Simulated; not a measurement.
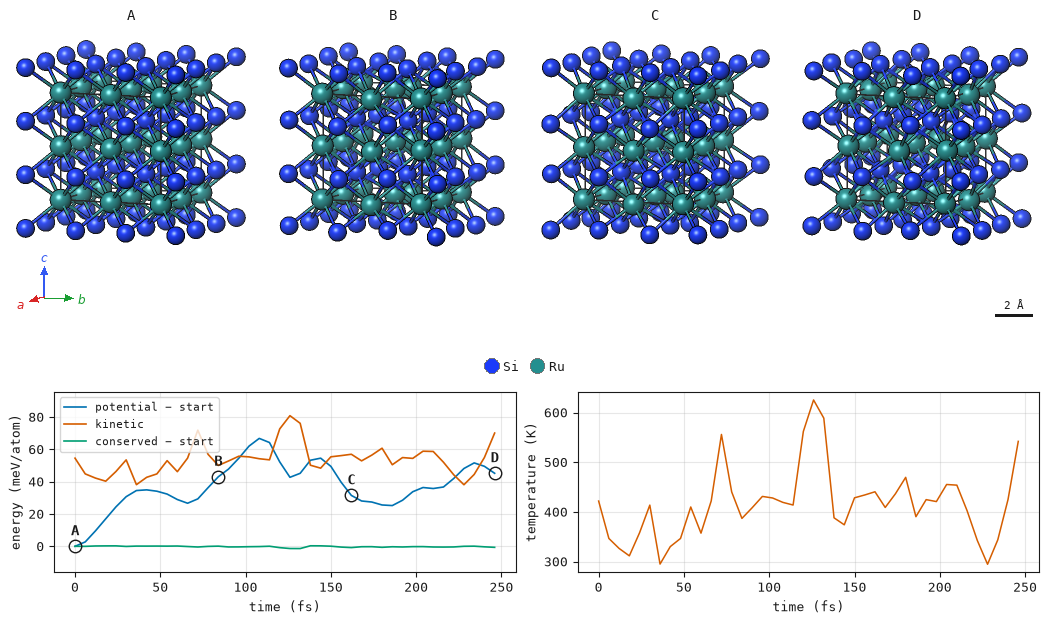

Molecular dynamics of a 16-atom cell of SiRu (set up in Pm-3m), of which 246 fs are on record. Frames (A at 0 fs, B at 84 fs, C at 162 fs, D at 246 fs) and the history of the run. A ball-and-stick model of the simulation cell, seen slightly off an axis. Bonds to atoms that aren't drawn are left out.

The calculation used DFT PBEsol, scalar-relativistic, plane waves, PAW. Set-up: plane-wave cutoff 420 eV; k-point mesh 2 × 2 × 2; Fermi-Dirac smearing 0.05 eV; volume 1.01 times that of the reference cell; Langevin thermostat and barostat (NPT); set temperature 450 K; time step 6 fs; friction 0.02 per fs; target pressure 10 GPa.

What do the frames and curves show?

Answer. Over the second half the temperature averages 433 K (spread ±76 K). The potential energy in the second half lies on average 39.5 meV per atom above the first frame. The mean pressure there is 7.8 GPa. The volume ends −4.6 % from the start. Root-mean-square distances from the starting positions over the second half, with the common drift of all atoms taken out: Ru 0.13 Å, Si 0.10 Å. That is small against the typical shortest distance between atoms in the first frame, about 2.5 Å: the atoms vibrate about their sites and the arrangement holds. The time step of 6 fs is long for the fastest vibrations here (lightest element silicon). The run was cut off by its time limit after 41 steps.

The run took about 9 core-minutes on a shared host.
